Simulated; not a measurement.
System: HgI2, space group Cmc2_1, 6 atoms in the primitive cell, relaxed with r2SCAN+rVV10; a = 4.37 Å, b = 4.37 Å, c = 13.77 Å, α = 90.00°, β = 90.00°, γ = 116.64°. Starting point: PBE, built-in PAW set, no spin polarisation, no spin-orbit coupling, 4×4×2 k mesh, 420 eV cutoff, fixed occupations. Many-body step: G0W0 with empty bands 702, screening cutoff 120 eV and frequency treatment contour deformation.

In PBE the smallest gap over these k points is 1.83 eV, with direct gaps of 2.03 eV at Y, 2.09 eV at Γ and 2.62 eV at Z.

**What does G0W0 give?**

Over the k points that were corrected, the smallest gap goes from 1.83 eV in PBE (Z to Y) to 3.02 eV in G0W0 (Z to Y), a change of +1.19 eV (+65 %). Counted from the valence top, the lowest empty level moves by +1.19 eV at Y, +1.22 eV at Γ and +1.25 eV at Z; over the 14 points that were corrected the shifts run from +1.19 to +1.30 eV: a spread of 0.11 eV on a mean of 1.25 eV, so one scissor shift describes this level well. The top filled level also moves against the valence top, by −0.10 eV at T. The quasiparticle weight (renormalisation factor) lies between 0.74 and 0.78 for the top filled and first empty levels.

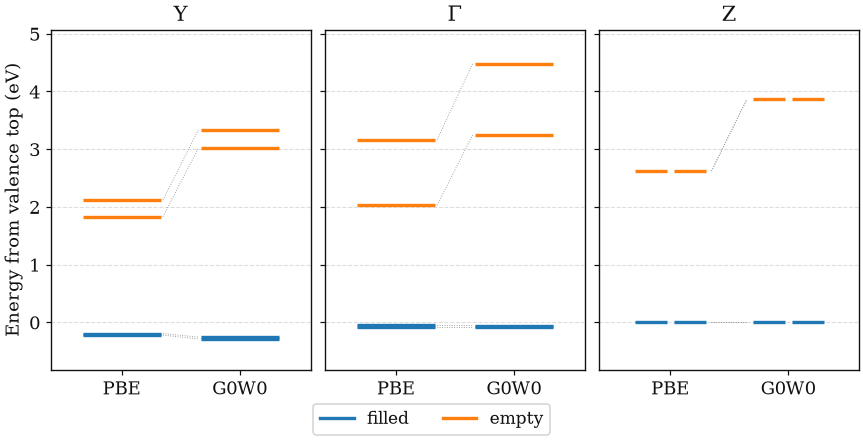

Levels at Y, Γ and Z in PBE and in G0W0, each set counted from its own valence top. In reduced coordinates of the cell that was run, Y is (−0.5, 0.5, 0) and Z is (0, 0, 0.5).

| k point | PBE direct gap (eV) | G0W0 direct gap (eV) |
| --- | --- | --- |
| Y | 2.03 | 3.27 |
| Γ | 2.09 | 3.30 |
| Z | 2.62 | 3.87 |

The filled d shell of Hg makes such GW gaps lie low. Spin-orbit coupling is left out, which matters for Hg and I. The k mesh is thin for GW. The usual form of HgI2 is red tetragonal. Bands, cutoffs and mesh are finite, so these values aren't at the basis limit.
